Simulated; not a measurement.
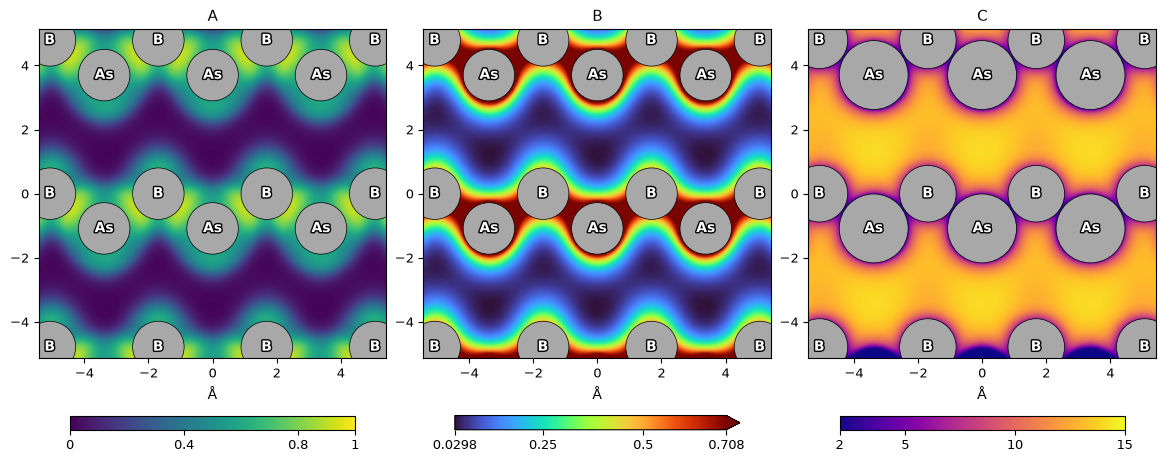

BAs: 3 fields on the (100) plane of the conventional cell, with unlabelled colour scales. Grey discs cover the atomic cores.

Space group Imm2; changed on purpose from its base cell (all B atoms moved +0.113 Å, as atom 1 along Cartesian [0 0 1]); not relaxed (largest force 1.9 eV/Å).

Method: DFT r2SCAN, scalar-relativistic, plane waves, PAW.

The calculation's input:

```
crystal:
  lattice:
    - [0.0, 2.3919171969, 2.3919171969]
    - [2.3919171969, 0.0, 2.3919171969]
    - [2.3919171969, 2.3919171969, 0.0]
  atoms:
    - { symbol: B, position: [0.0235167004, 0.0235167004, -0.0235167004] }
    - { symbol: As, position: [0.75, 0.75, 0.75] }
basis:
  ecutwfc: 500
kpoints:
  mp_grid: { grid: [10, 10, 10] }
hamiltonian:
  xc: r2scan
scf:
  occupations: { method: gaussian, width: 0.05 }
output:
  forces: true
  stress: true
  eigenvalues: true
  write_density: true
  write_potential: true
  elf: true
  volumetric_format: npy
```

Run with:

```sh
dft run input.yaml --threads 1 --pin off --max-ram 2560MiB --backend cpu --events-out ev --progress --plain --runs-dir out
```

Below, planes, directions and counts refer to the conventional cell (a = 3.38 Å, b = 3.38 Å, c = 4.78 Å, α = 90.00°, β = 90.00°, γ = 90.00°).

Which field does each panel show? The fields are: electron localisation function, electrostatic potential energy of an electron and valence pseudo-density.

Answer. Panel A: electron localisation function. Panel B: valence pseudo-density. Panel C: electrostatic potential energy of an electron (low next to the atoms, rising into the space between them).

Cost: the r2SCAN single point behind this (2 atoms in its input) took 24 s of wall time on one thread of Intel Xeon at 2.5 GHz (Skylake/Cascade Lake), with a peak memory of 0.46 GiB. The host was shared, and the program was a development build.
